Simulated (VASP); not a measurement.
**Run report: WTe₂, geometry relaxation (part 4 of 4)**

WTe₂ (P6₃/mmc, 6 atoms in the cell); Kohn-Sham DFT of a periodic cell, PBE with D3(BJ), VASP PAW PBE potentials, recommended, no spin polarisation (VASP 6.6.1); cutoff 600 eV, 9×9×2 k-mesh, Gaussian smearing of 0.03 eV. The structure derives from a Materials Project entry.

Geometry of the input (Å; fractional positions):
```
3.5615  0.0000  0.0000
-1.7808  3.0844  0.0000
0.0000  0.0000  14.8472
Te 0.3333  0.6667  0.8708
Te 0.6667  0.3333  0.1292
Te 0.6667  0.3333  0.3708
Te 0.3333  0.6667  0.6292
W  0.3333  0.6667  0.2500
W  0.6667  0.3333  0.7500
```

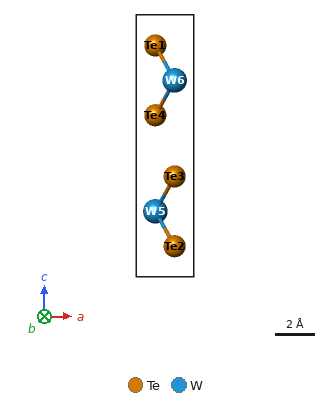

*The geometry at step 9 of the log (ball-and-stick view of the cell of the calculation, along the b axis; atoms are numbered from 1 in the order of the input).*

Trajectory as extended XYZ, continued:
```
6
Lattice="3.4894 -0.0000 0.0000 -1.7447 3.0219 -0.0000 0.0000 0.0000 14.3975" Properties=species:S:1:pos:R:3:forces:R:3 step=6 energy=-41.96404
Te    0.0000    2.0146   12.6298    0.0000   0.0000   0.1147
Te    1.7447    1.0073    1.7677    0.0000   0.0000  -0.1147
Te    1.7447    1.0073    5.4310    0.0000   0.0000   0.1147
Te    0.0000    2.0146    8.9665    0.0000   0.0000  -0.1147
W     0.0000    2.0146    3.5994    0.0000   0.0000   0.0000
W     1.7447    1.0073   10.7981    0.0000   0.0000   0.0000
6
Lattice="3.4961 -0.0000 0.0000 -1.7480 3.0277 -0.0000 0.0000 0.0000 13.7096" Properties=species:S:1:pos:R:3:forces:R:3 step=7 energy=-42.01868
Te    0.0000    2.0185   12.1049    0.0000   0.0000   0.0772
Te    1.7481    1.0092    1.6047    0.0000   0.0000  -0.0772
Te    1.7481    1.0092    5.2501    0.0000   0.0000   0.0772
Te    0.0000    2.0185    8.4595    0.0000   0.0000  -0.0772
W     0.0000    2.0185    3.4274    0.0000   0.0000   0.0000
W     1.7481    1.0092   10.2822    0.0000   0.0000   0.0000
6
Lattice="3.5170 -0.0000 0.0000 -1.7585 3.0458 -0.0000 0.0000 0.0000 13.7403" Properties=species:S:1:pos:R:3:forces:R:3 step=8 energy=-41.99316
Te    0.0000    2.0305   12.1529    0.0000   0.0000  -0.4097
Te    1.7585    1.0153    1.5875    0.0000   0.0000   0.4097
Te    1.7585    1.0153    5.2827    0.0000   0.0000  -0.4097
Te    0.0000    2.0305    8.4576    0.0000   0.0000   0.4097
W     0.0000    2.0305    3.4351    0.0000   0.0000   0.0000
W     1.7585    1.0153   10.3052    0.0000   0.0000   0.0000
6
Lattice="3.4994 -0.0000 0.0000 -1.7497 3.0306 -0.0000 0.0000 0.0000 13.7145" Properties=species:S:1:pos:R:3:forces:R:3 step=9 energy=-42.01962
Te    0.0000    2.0204   12.1125    0.0000   0.0000  -0.0033
Te    1.7497    1.0102    1.6020    0.0000   0.0000   0.0033
Te    1.7497    1.0102    5.2553    0.0000   0.0000  -0.0033
Te    0.0000    2.0204    8.4592    0.0000   0.0000   0.0033
W     0.0000    2.0204    3.4286    0.0000   0.0000   0.0000
W     1.7497    1.0102   10.2859    0.0000   0.0000   0.0000
6
Lattice="3.4995 -0.0000 0.0000 -1.7497 3.0306 -0.0000 0.0000 0.0000 13.7146" Properties=species:S:1:pos:R:3:forces:R:3 step=10 energy=-42.01962
Te    0.0000    2.0204   12.1127    0.0000   0.0000  -0.0044
Te    1.7497    1.0102    1.6019    0.0000   0.0000   0.0044
Te    1.7497    1.0102    5.2554    0.0000   0.0000  -0.0044
Te    0.0000    2.0204    8.4592    0.0000   0.0000   0.0044
W     0.0000    2.0204    3.4286    0.0000   0.0000   0.0000
W     1.7497    1.0102   10.2859    0.0000   0.0000   0.0000
6
Lattice="3.4989 -0.0000 0.0000 -1.7495 3.0301 -0.0000 0.0000 0.0000 13.7263" Properties=species:S:1:pos:R:3:forces:R:3 step=11 energy=-42.01968
Te    0.0000    2.0201   12.1219    0.0000   0.0000  -0.0052
Te    1.7495    1.0100    1.6044    0.0000   0.0000   0.0052
Te    1.7495    1.0100    5.2588    0.0000   0.0000  -0.0052
Te    0.0000    2.0201    8.4676    0.0000   0.0000   0.0052
W     0.0000    2.0201    3.4316    0.0000   0.0000   0.0000
W     1.7495    1.0100   10.2948    0.0000   0.0000   0.0000
```

Summary:

```json
{"quantity": "outcome", "value": "converged"}
{"quantity": "space group (tolerance 0.01 Å)", "value": "P6₃/mmc (194)"}
{"quantity": "electrons treated", "value": "52"}
{"quantity": "free energy", "value": "−42.0197 eV"}
{"quantity": "dispersion energy", "value": "−3.2945 eV"}
{"quantity": "Fermi energy", "value": "8.647 eV"}
{"quantity": "gap on the k-point mesh", "value": "0.79 eV"}
{"quantity": "pressure", "value": "0.03 GPa"}
{"quantity": "final volume", "value": "145.53 Å³"}
{"quantity": "largest force (length of the vector) at the end", "value": "0.005 eV/Å"}
{"quantity": "final cell", "value": "a = 3.499 Å, b = 3.499 Å, c = 13.726 Å, α = 90.00°, β = 90.00°, γ = 120.00°"}
{"quantity": "wall time", "value": "12 min"}
{"quantity": "peak memory", "value": "0.37 GiB"}
```

Notes:

Spin–orbit coupling is left out, which matters for W. The volume changed by more than 5 % on the plane waves of the start, so the result carries a basis error; a second relaxation from the end is advised.

Hardware used: one MPI rank of AMD EPYC 9R45 (Zen 5). The host was shared with other jobs.
